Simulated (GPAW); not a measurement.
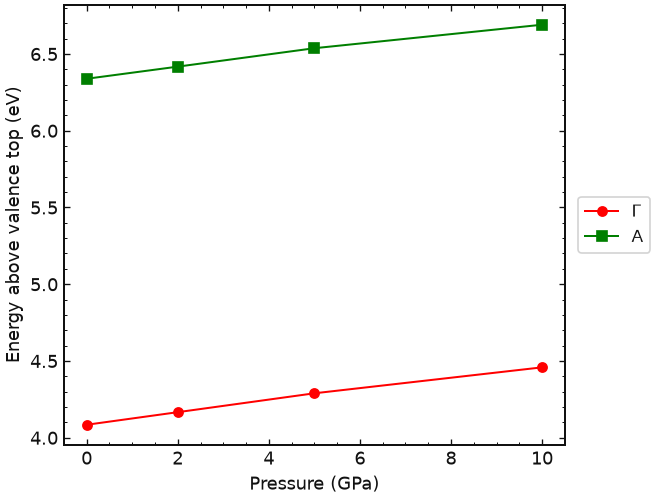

Lowest conduction level at each named k point, counted from the valence-band top at Γ.

System: wurtzite AlN, space group P6_3mc, 4 atoms in the cell. Cell and atoms are relaxed at each pressure; at 0 GPa, a = 3.117 Å, c = 4.991 Å (hexagonal axes). Computed with GPAW 26.7.0: PBEsol, PAW data sets generated in the run's folder for this functional, no spin polarisation, no spin-orbit coupling, 7×7×4 k mesh, 800 eV cutoff, Fermi-Dirac smearing of 0.05 eV.

How does each level move from 0 GPa to 10 GPa?

Answer. Γ rises by 0.38 eV and A rises by 0.35 eV.

Which of these conduction levels is lowest, and does that change?

Answer. The lowest is the one at Γ, over the whole range, so among these points the gap stays direct.

What are the pressure coefficients?

Answer. Straight lines through the points have slopes of +37 at Γ and +35 at A (meV per GPa).

The values:
```
pressure  Γ (eV)  A (eV)  volume (Å³/atom)
   0 GPa    4.08    6.34             10.50
   2 GPa    4.17    6.42             10.40
   5 GPa    4.29    6.54             10.26
  10 GPa    4.46    6.69             10.04
```

Later steps reuse the first step's grids. LDA, GGA and most meta-GGA functionals understate gaps.

Timing: 4 timed runs behind this (PBEsol cell relaxation; inputs of 4 atoms) took 47 to 66 s of wall time each, on one thread of Intel Xeon 6975P-C (Granite Rapids). The hosts were shared with other jobs.
